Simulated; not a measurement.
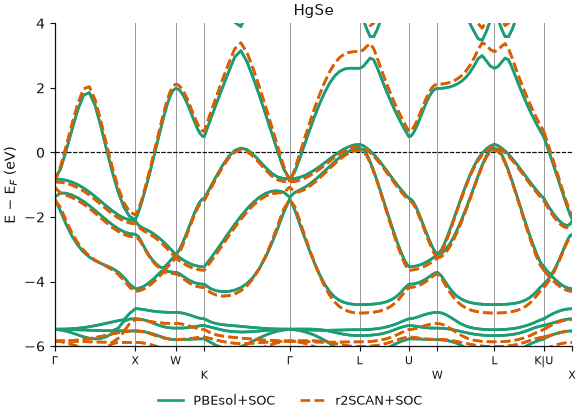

Band structures of rocksalt HgSe, space group Fm-3m (No. 225), 2 atoms in the primitive cell (cubic a = 5.809 Å), by two methods on the same cell. Each is counted from its own Fermi level.

What changes from one method to the other?

Answer. Both give a metal. Levels within 1 eV of the Fermi level in either run differ by 0.09 eV on average and by 0.23 eV at most (between Γ and L). Filled levels 1 to 5 eV under it lie 0.10 eV deeper on average in r2SCAN+SOC than in PBEsol+SOC.

Settings. PBEsol+SOC: built-in PAW, spin-orbit coupling, no magnetisation, 6×6×6 k mesh, 420 eV cutoff, Fermi-Dirac smearing of 0.05 eV. r2SCAN+SOC: built-in PAW, spin-orbit coupling, no magnetisation, 6×6×6 k mesh, 500 eV cutoff, Fermi-Dirac smearing of 0.05 eV.

Bands are joined in order of energy. The cell is at −5 GPa in PBEsol+SOC and −3 GPa in r2SCAN+SOC. The PAW data sets were made with another functional. The k mesh is thin for a metal, so its Fermi level is uncertain. The usual form of HgSe is zincblende.

Wall-clock times with 2 atoms in the input: PBEsol band structure with spin-orbit coupling, 34 s; r2SCAN band structure with spin-orbit coupling, 64 s. They ran on 2 threads of Arm Neoverse V1. Each time covers all that its run computed. The hosts were shared with other jobs. The program was a development build.
